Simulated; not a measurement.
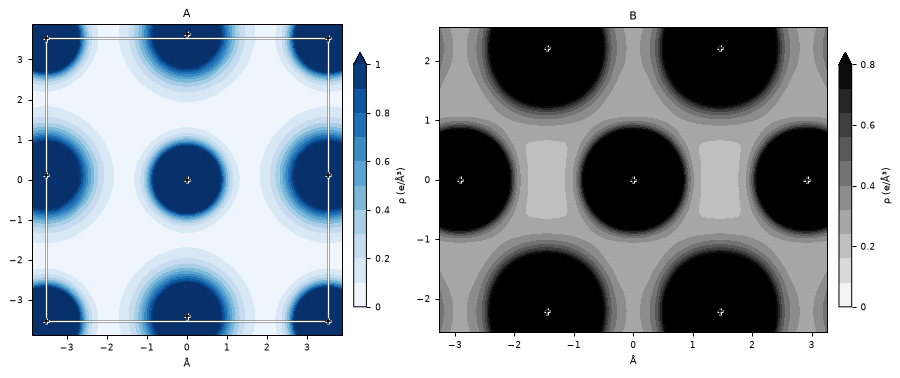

The valence electron density of 2 systems, each on a plane through atoms (crosses mark nuclei in the plane).

These are results of DFT r2SCAN, scalar-relativistic, plane waves, PAW, not measurements.

System 1: TiRh, the (101̄) plane of the conventional cell. Space group P4/mmm; computed pressure about 8 GPa in this cell; computed without spin polarisation.

System 2: KI, the (101̄) plane of the conventional cell. Space group Imm2; changed on purpose from its base cell (atom 1 (K) moved by (-0.150, +0.000) A along [1 1 0] and z).

```yaml
crystal:
  lattice:
    - [3.52455, -3.52455, 0.00000]
    - [0.00000, 0.00000, -7.04910]
    - [3.52455, 3.52455, 0.00000]
  atoms:
    - { symbol: K, position: [0.50000, 0.50000, 0.46991] }
    - { symbol: K, position: [0.00000, 0.00000, 0.96991] }
    - { symbol: I, position: [0.00000, 0.50000, 0.00000] }
    - { symbol: I, position: [0.50000, 0.00000, 0.50000] }
```

Which map belongs to which system?

Panel A is system 2, KI: the plane holds K and I. K–I (3.42 Å): ρ at the midpoint is about 0.1 e/Å³, with its minimum of 0.08 e/Å³ about 1.5 Å from K. Panel B is system 1, TiRh: the plane holds Ti and Rh. Ti–Rh (2.65 Å): ρ at the midpoint is about 0.33 e/Å³.

Of two timed runs behind this (inputs of 2 atoms), the shorter took 24 s of wall time and the longer 84 s, on one thread of Arm Neoverse V1. Among them: r2SCAN single point, 24 s. Launch command: `dft run input.yaml --threads 1 --pin off --max-ram 2560MiB --backend cpu --events-out ev --progress --plain --runs-dir out`. The hosts were shared, so the times are rough. The program was a development build.
